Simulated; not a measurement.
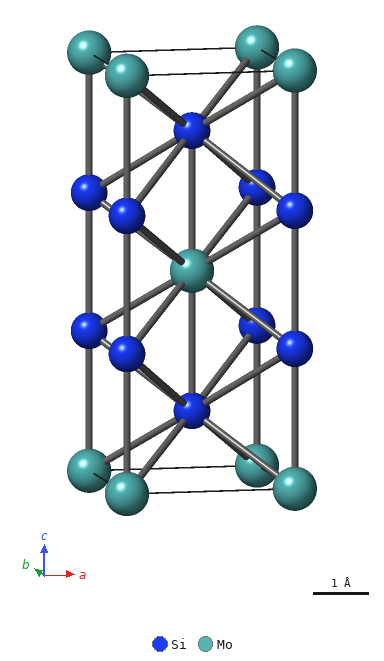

Phonons of crystalline Si2Mo relaxed at 3 GPa, at the zone centre. The picture is a ball-and-stick view of the conventional cell (2 times the calculation's cell), seen slightly off an axis. Lengths and directions refer to the drawn axes.

Level of theory: DFT LDA, scalar-relativistic, plane waves, PAW. (plane-wave cutoff 420 eV; k-point mesh 18 × 18 × 18; occupations fermi dirac; smearing width 0.15 eV; target pressure 3 GPa; no spin polarisation)

The frequencies depend somewhat on the k-mesh and the smearing.

> List the optical modes.

The calculation's cell holds 3 atoms, so there are 6 optical modes, in 4 levels. The optical modes span E_u + A₂u + E_g + A₁g. No level is unstable.

| level | symmetry | frequency (cm⁻¹) | activity |
| --- | --- | --- | --- |
| 1 | E_u | 287 | infrared-active |
| 2 | A₂u | 328 | infrared-active |
| 3 | E_g | 341 | Raman-active |
| 4 | A₁g | 445 | Raman-active |

In this calculation the crystal has no gap, so free carriers would screen its infrared response.

The displacement patterns (one member of each degenerate set):

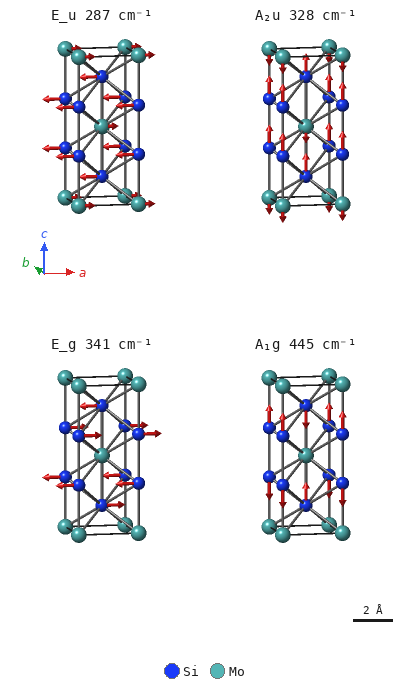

The LDA phonon run behind this took 4.7 min of wall time on one thread of Intel Xeon Platinum 8175M (Skylake/Cascade Lake), with a peak memory of 1.8 GiB. Launch command: `dft run input.yaml --threads 1 --pin off --max-ram 3072MiB --backend cpu --events-out ev --progress --plain --runs-dir out`. The host was shared, so the time is rough. The program was a development build.
